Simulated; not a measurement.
# Single-point calculation, with input and output: CdO

- system: CdO (2 atoms in the cell)
- method: DFT PBE, scalar-relativistic, plane waves, PAW

The structure derives from a Materials Project entry. It belongs to a series of runs on one base structure; here: input drawn at random.

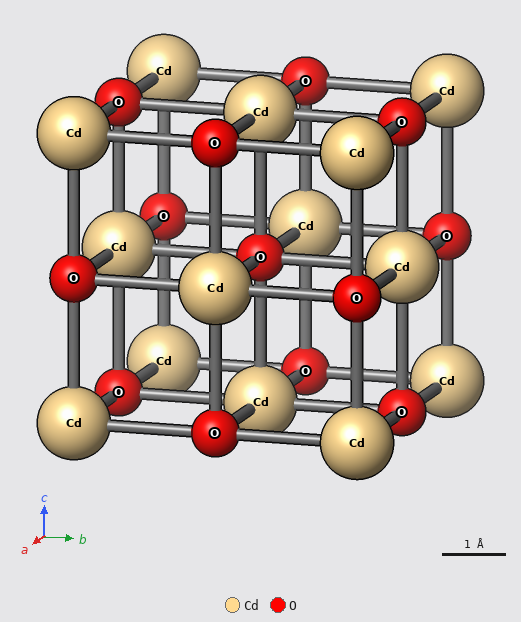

Fig. 1: The input geometry (ball-and-stick view of the cell 4 times as large as that of the calculation, set on its symmetry axes, seen slightly off an axis). Near neighbours in the crystal (not all of them lie inside the picture): Cd has 6 O at 2.36 Å; O has 6 Cd at 2.36 Å.

## What the run reported

| quantity | value |
| --- | --- |
| outcome | refused by the program |
| space group (tolerance 0.01 Å) | Fm-3m (225) |
| hardware | 1 CPU thread, shared host |

## Diagnosis

The program refused the input: “inconsistent input (magnetization.noncollinear, magnetization.spin_polarized): are mutually exclusive — non-collinear runs carry the full vector magnetisation; drop spin_polarized”

## Input file
```yaml
crystal:
  lattice:
    - [0.0, 2.3609927699, 2.3609927699]
    - [2.3609927699, 0.0, 2.3609927699]
    - [2.3609927699, 2.3609927699, 0.0]
  atoms:
    - { symbol: Cd, position: [0.0, 0.0, 0.0] }
    - { symbol: O, position: [0.5, 0.5, 0.5] }
basis:
  ecutwfc: 420
kpoints:
  mp_grid: { grid: [6, 6, 6] }
hamiltonian:
  xc: pbe
scf:
  occupations: { method: gaussian, width: 0.1 }
  max_iter: 100
output:
  forces: true
  stress: true
  eigenvalues: true
magnetization:
  spin_polarized: true
  noncollinear: true
```

Command:
```bash
dft run input.yaml --threads 1 --pin off --max-ram 1331MiB --backend cpu --events-out ev --progress --plain --runs-dir out
```

## What the program printed
```
Error: inconsistent input (magnetization.noncollinear, magnetization.spin_polarized): are mutually exclusive — non-collinear runs carry the full vector magnetisation; drop spin_polarized
```

Timing: the PBE single point behind this (2 atoms in its input) lasted 0.03 s of wall time on one thread (processor not recorded). The program was a development build.
